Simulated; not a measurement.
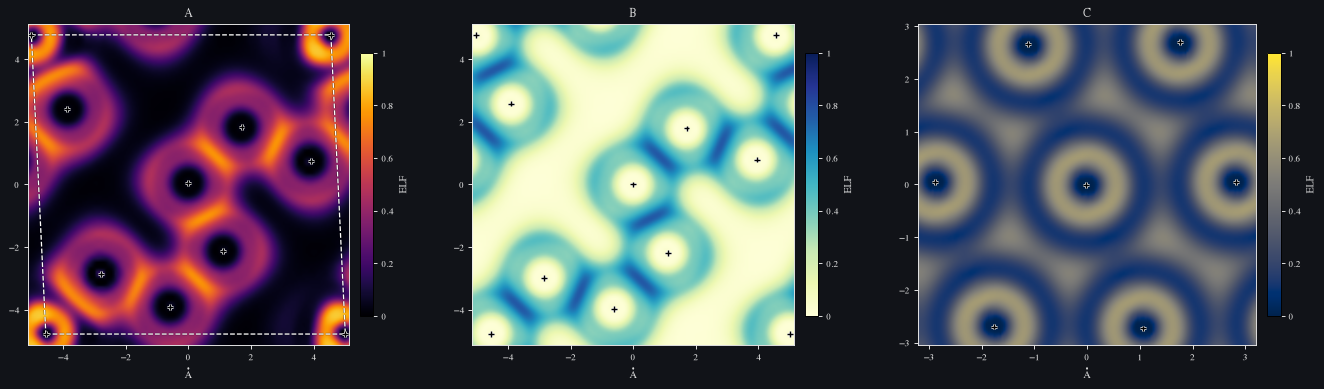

The electron localisation function of 3 systems, each on a plane through atoms (crosses mark nuclei in the plane).

These are results of DFT PBEsol, scalar-relativistic, plane waves, PAW, not measurements.

System 1: Ti, the (100) plane of the conventional cell. Space group P1; changed on purpose from its base cell (all atoms moved at random (sigma 0.03 A a component), cell strained at random (sigma 0.05)); computed pressure about −8 GPa in this cell; computed without spin polarisation.

System 2: Ge, the (001) plane of the calculation cell. Space group P6₃/mmc; a cell that goes back to a database of computed crystals (as listed there, or changed since), not necessarily the ambient phase.

System 3: ZrGe31 (cell with a defect), the (001) plane of the calculation cell. 

```
Zr Ge
1.0
     5.99545    3.46148    6.59637
    -5.99545   -3.46148    6.59637
     3.99697   -6.92295   -6.59637
Zr Ge
1 31
Direct
  0.32604 0.48670 0.75000
  0.57118 0.73805 0.24554
  0.44976 0.11107 0.49799
  0.94217 0.61525 0.49445
  0.19773 0.87080 0.00555
  0.70177 0.36308 0.00201
  0.82616 0.99159 0.75000
  0.07565 0.24251 0.25446
  0.36764 0.70250 0.49791
  0.61973 0.95459 0.00209
  0.48874 0.32292 0.25003
  0.98872 0.82290 0.24997
  0.23884 0.06495 0.75000
  0.74442 0.57666 0.75000
  0.85701 0.19366 0.49552
  0.11149 0.44814 0.00448
  0.51874 0.68737 0.75000
  0.75778 0.92441 0.24653
  0.63316 0.30364 0.50133
  0.13391 0.79799 0.49683
  0.38708 0.05116 0.00317
  0.88183 0.55231 0.99867
  0.01289 0.17928 0.75000
  0.26125 0.42788 0.25347
  0.55727 0.88519 0.49770
  0.80957 0.13749 0.00230
  0.67180 0.50886 0.24576
  0.17604 0.01310 0.25424
  0.43277 0.24034 0.75000
  0.93115 0.76307 0.75000
  0.03374 0.38115 0.48977
  0.29397 0.64138 0.01023
```

> Match each panel to its system.

Panel A is system 3, ZrGe31: the plane holds Zr and Ge. Ge–Ge (2.45 Å): the ELF peaks at about 0.75 between the atoms (a covalent bond). Panel B is system 2, Ge: the plane holds Ge. Ge–Ge (2.47 Å): the ELF peaks at about 0.75 between the atoms, as expected for localised, covalent bonding. Panel C is system 1, Ti: the plane holds Ti.

Wall-clock times: PBEsol single point (2 runs, 8 to 32 atoms), 33 s to 5.3 min each on 2 to 4 threads; PBEsol relaxation (32 atoms), 10 min on 4 threads. They ran on Arm Neoverse V1 or Arm Neoverse V2. Launch command of the longest: `dft run input.yaml --threads 4 --pin off --max-ram 10240MiB --backend cpu --events-out ev --progress --plain --runs-dir out`. Each time covers all that its run computed. The hosts were shared, so the times are rough. The program was a development build.
